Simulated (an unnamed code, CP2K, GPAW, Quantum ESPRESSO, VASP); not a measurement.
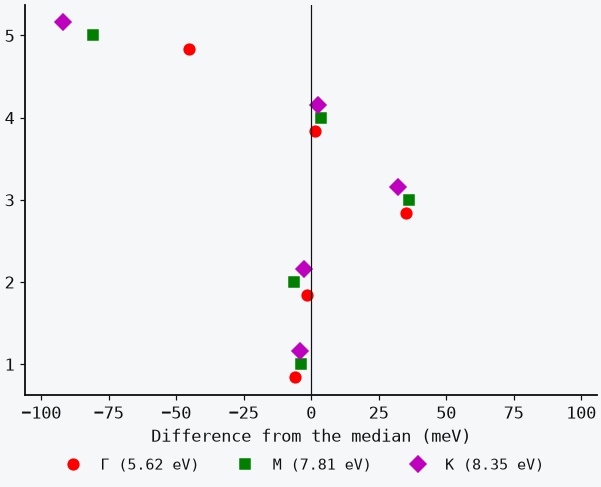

Lowest conduction level at each named k point, counted from the valence-band top at M, for SiO₂, space group P1, 9 atoms in the cell, atoms moved at random, drawn with an rms of 0.05 Å; a = 4.92 Å, b = 4.92 Å, c = 5.43 Å, α = 90.00°, β = 90.00°, γ = 120.00°. Five programs ran PBE (no spin polarisation, no spin-orbit coupling) on the same cell and 6×6×5 k mesh. The plot shows each result less the median of the plane-wave runs, which the legend gives. In reduced coordinates of the cell that was run, M is (0.5, 0, 0) and K is (0.333, 0.333, 0). The cell is at 7 GPa in the unnamed code.

**The programs are the unnamed code, CP2K, GPAW, Quantum ESPRESSO and VASP. Which number lies farthest out, and which program is it likely to be?**

Number 5, off by −92 meV at K; it is CP2K (local basis). The numbers: 1 the unnamed code; 2 VASP; 3 GPAW; 4 Quantum ESPRESSO; 5 CP2K.

The plane-wave programs (unnamed code, Quantum ESPRESSO, GPAW and VASP) agree within 43 meV at these points. CP2K departs by up to −92 meV (at K).

```csv
program,kind,valence electrons,Γ (eV),M (eV),K (eV)
unnamed code,plane waves,48,5.610,7.808,8.342
VASP,plane waves,48,5.615,7.806,8.344
GPAW,plane waves,48,5.652,7.849,8.378
Quantum ESPRESSO,plane waves,48,5.618,7.816,8.349
CP2K,local basis,48,5.571,7.731,8.254
```

Settings. Unnamed-code PAW, 420 eV cutoff, Fermi-Dirac smearing of 0.05 eV (unnamed code). VASP PAW PBE potentials, release 64 (Si, O), 520 eV cutoff, Fermi-Dirac smearing of 0.05 eV (VASP 6.6.1). GPAW PAW data sets (gpaw-data 1.2.1), 800 eV cutoff, Fermi-Dirac smearing of 0.05 eV (GPAW 26.7.0). SSSP 1.3 efficiency PBE, 748 eV cutoff, Fermi-Dirac smearing of 0.05 eV (Quantum ESPRESSO 7.5). POTENTIAL_UZH Si GTH-PBE-q4, O GTH-PBE-q6; TZVP-MOLOPT-PBE-GTH basis, Fermi-Dirac smearing of 0.05 eV (CP2K 2026.2).

LDA, GGA and most meta-GGA functionals understate gaps. The cell comes from a database of computed structures, and whether it is the stable form of this composition wasn't checked. CP2K: the basis of atomic orbitals isn't converged, which shifts gaps and empty levels.

Run times:

- unnamed code: 14 s of wall time on 4 threads of an Intel Xeon Platinum 8259CL (Skylake/Cascade Lake), started by `dft run input.yaml --threads 4 --pin off --max-ram 11264MiB --backend cpu --events-out ev --progress --plain --runs-dir out`.
- CP2K: on 1 thread of an Arm Neoverse V2, started by `OMP_NUM_THREADS=1 cp2k.psmp -i sio2_scf.inp -o sio2_scf.out`.
- GPAW: on 1 thread of an Arm Neoverse V1, started by `OMP_NUM_THREADS=1 python run.py`.
- Quantum ESPRESSO: on 1 thread of an Arm Neoverse V1, started by `OMP_NUM_THREADS=1 pw.x -in pw.in > pw.out`.
- VASP: on 1 core of an Intel Xeon Platinum 8375C (Ice Lake), started by `mpirun -np 1 vasp_std > vasp.out`.

Timed once on a shared host, so it is rough. A run may also have computed things that aren't shown. The unnamed code was a development build.
